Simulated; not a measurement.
# Calculations on NbAs

**1. Relaxation**

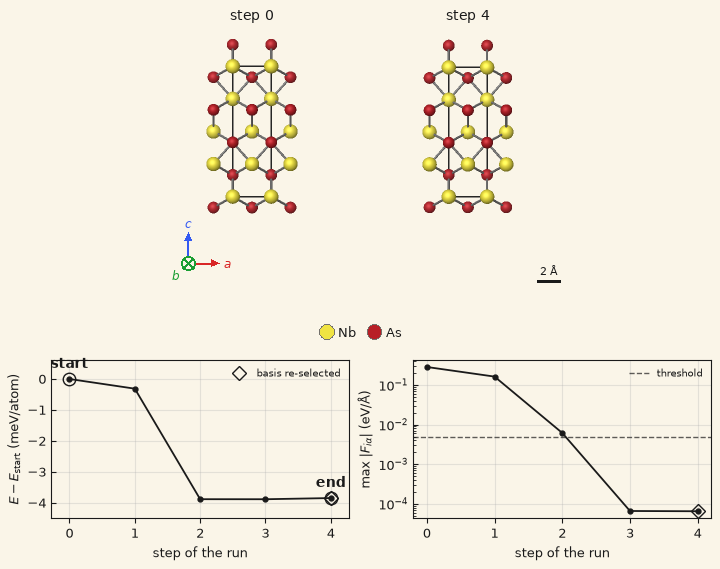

First and last geometry of a relaxation of a crystal of NbAs (set up in I4_1md), with the history of the run. Style: ball-and-stick. Shown: the conventional cell (2 times the calculation's cell), along the b axis. Lengths and directions refer to the drawn axes.

All numbers below come from DFT PBEsol, scalar-relativistic, plane waves, PAW. Settings: plane-wave cutoff 420 eV; k-point mesh 18 × 18 × 18; occupations gaussian; smearing width 0.1 eV; no spin polarisation; cell and atoms relaxed; force threshold 0.005 eV/Å; at most 80 steps.

Q: Read the history and describe the run.

A: It converged. The largest moves relative to the cell, 0.015 Å, are those of Nb and As atoms. By element the largest moves are As 0.015 Å, Nb 0.015 Å. The volume changes by −1.5 %, with a = b 3.452 → 3.439 Å (−0.4 %), c 11.680 → 11.593 Å (−0.7 %). Among the contacts that change: As–Nb 2.631 → 2.609 Å, As–Nb 2.596 → 2.603 Å. The space group stays I4_1md (No. 109). The energy falls by 3.8 meV per atom in 3 accepted moves (4 points after the start). Largest force component: 0.29 eV/Å at the start, under 0.0001 eV/Å at the end. Pressure: −2.37 GPa at the start and 0.00 GPa at the end. The SCF was repeated once at an unchanged geometry on a basis and grid sized afresh for the cell, which shifted the energy by less than 0.05 meV per atom at most.

**2. Relaxation**

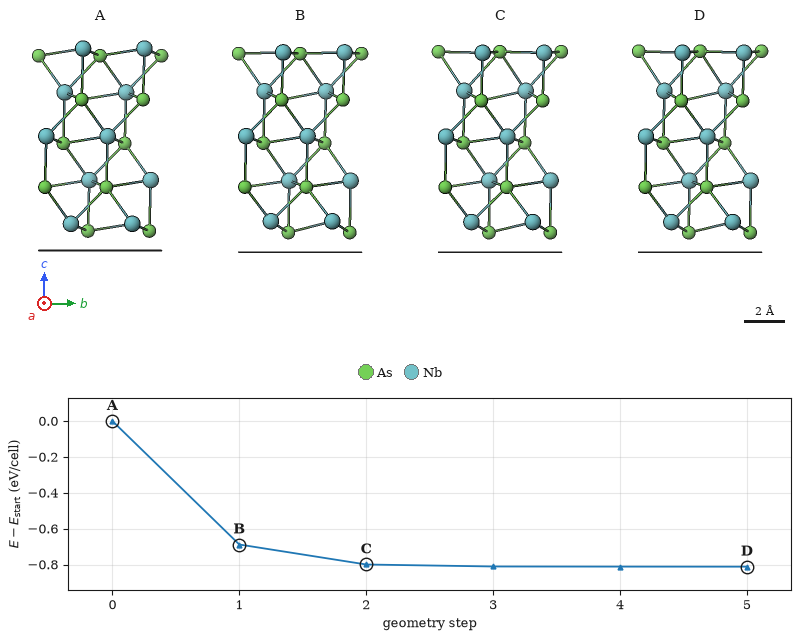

Frames of a relaxation of a slab of composition NbAs (cut from the I4_1md phase), marked on the history of the run. Style: ball-and-stick. Shown: the cell of the calculation, outlined in the plane, without the vacuum (origin shifted), along the a axis.

Case: (1 1 2) slab, atoms relaxed. The slab is the (1 1 2) face of NbAs.

Level of theory: DFT PBEsol, scalar-relativistic, plane waves, PAW. (plane-wave cutoff 420 eV; k-point mesh 7 × 6 × 1; occupations gaussian; smearing width 0.1 eV; no spin polarisation; dipole correction; atoms relaxed in a fixed cell; force threshold 0.02 eV/Å; at most 60 steps)

What happens along the run?

The largest moves relative to the layer's centre, 0.23 Å, are those of As atoms. By element the largest moves are As 0.23 Å, Nb 0.23 Å. The cell stays as it was. Near-neighbour distances that change, for instance: Nb–Nb 3.439 → 3.190 Å, Nb–Nb 3.370 → 3.216 Å, As–Nb 2.609 → 2.465 Å, As–Nb 2.609 → 2.731 Å. Among the angles between lasting bonds that change: Nb–As–Nb 135.0° → 122.9°, As–Nb–As 82.5° → 94.5°, Nb–As–Nb 135.0° → 124.2°. Over 5 geometry steps the energy falls by 0.812 eV per cell of the calculation. Largest force component: 1.7 eV/Å at the start, 0.0043 eV/Å at the end. Energy changes below include the shifts from bases selected anew. From step 0 to 1: Nb atoms move most (0.19 Å), energy −0.688 eV per cell of the calculation. From step 1 to 2: As atoms move most (0.10 Å), energy −0.111 eV per cell of the calculation. From step 2 to 5: As atoms move most (0.04 Å), energy −12.1 meV per cell of the calculation.

```tsv
step	E − E(0), meV/atom	largest force component, eV/Å
0	0.00	1.6687
1	-34.41	0.6575
2	-39.98	0.1261
3	-40.54	0.0480
4	-40.57	0.0416
5	-40.59	0.0043
```

**3. A change**

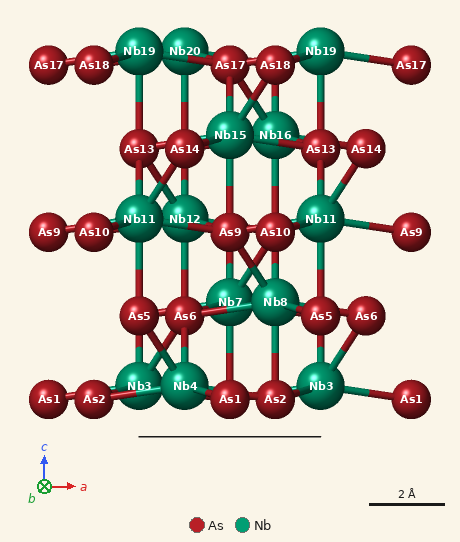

The starting point is a (1 1 2) slab of NbAs as cut from the relaxed bulk. Style: ball-and-stick. Shown: the cell of the calculation, outlined in the plane, without the vacuum, along the b axis.

Computed with an electronic-structure code, DFT PBEsol, scalar-relativistic, plane waves, PAW. Set-up: plane-wave cutoff 420 eV; occupations gaussian; smearing width 0.1 eV; no spin polarisation. The k-mesh is chosen for each cell (7×6×15, 7×6×1).

Change: The atoms of the slab are relaxed at the bulk's in-plane cell.

The input:
```yaml
crystal:
  lattice:
    - [4.8639137969, 0.0, 0.0]
    - [0.0, 6.2860400759, 0.0]
    - [0.0, 0.0, 24.3357979901]
  atoms:
    - { symbol: As, position: [0.5, 0.8652344911, 0.3081879626] }
    - { symbol: As, position: [0.75, 0.3652344911, 0.3081879626] }
    - { symbol: Nb, position: [0.0, 0.7266531022, 0.3232063547] }
    - { symbol: Nb, position: [0.25, 0.2266531022, 0.3232063547] }
    - { symbol: As, position: [0.0, 0.0149123135, 0.4003393833] }
    - { symbol: As, position: [0.25, 0.5149123135, 0.4003393833] }
    - { symbol: Nb, position: [0.5, 0.8763309247, 0.4153577754] }
    - { symbol: Nb, position: [0.75, 0.3763309247, 0.4153577754] }
    - { symbol: As, position: [0.5, 0.164590136, 0.492490804] }
    - { symbol: As, position: [0.75, 0.664590136, 0.492490804] }
    - { symbol: Nb, position: [0.0, 0.0260087471, 0.507509196] }
    - { symbol: Nb, position: [0.25, 0.5260087471, 0.507509196] }
    - { symbol: As, position: [0.0, 0.3142679585, 0.5846422246] }
    - { symbol: As, position: [0.25, 0.8142679585, 0.5846422246] }
    - { symbol: Nb, position: [0.5, 0.1756865696, 0.5996606167] }
    - { symbol: Nb, position: [0.75, 0.6756865696, 0.5996606167] }
    - { symbol: As, position: [0.5, 0.463945781, 0.6767936453] }
    - { symbol: As, position: [0.75, 0.963945781, 0.6767936453] }
    - { symbol: Nb, position: [0.0, 0.3253643921, 0.6918120374] }
    - { symbol: Nb, position: [0.25, 0.8253643921, 0.6918120374] }
basis:
  ecutwfc: 420
kpoints:
  mp_grid: { grid: [7, 6, 1] }
hamiltonian:
  xc: pbesol
scf:
  occupations: { method: gaussian, width: 0.1 }
output:
  forces: true
  eigenvalues: true
  write_density: true
  write_potential: true
  elf: true
  volumetric_format: npy
relax:
  adjacent_minimum: "off"
  f_tol: 0.02
  max_steps: 60
efield:
  axis: 3
  dipole_correction: true
  ramp_width: 0.04
```

Run as
```bash
dft run input.yaml --threads 2 --pin off --max-ram 5120MiB --backend cpu --events-out ev --progress --plain --runs-dir out
```

Predict the response.

The surface energy (mean of the two faces) falls from 2.30 to 2.09 J/m². The top spacing, between the Nb2 and As2 planes, goes from 0.37 to -0.08 Å (−121.3 %), the bottom one (As2 to Nb2) from 0.37 to 0.54 Å (+49.1 %). The cell stays as it was. The largest moves relative to the layer's centre, 0.23 Å, are those of As17 and As18. As18 goes at 9° to the normal (+c side). Largest moves by element: As 0.23 Å, Nb 0.23 Å. Some distances before and after: As–Nb 2.607 → 2.465 to 2.731 Å.

The changed structure in the same view:

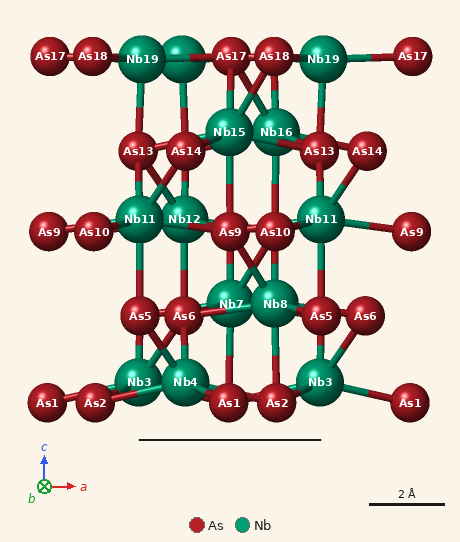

Wall times with 20 atoms in the input, where recorded: PBEsol single point, 93 s; PBEsol relaxation, 7.7 min. They ran on 2 threads of Intel Xeon 6975P-C (Granite Rapids). This isn't a like-for-like benchmark. The hosts were shared, so the times are rough. The program was a development build.
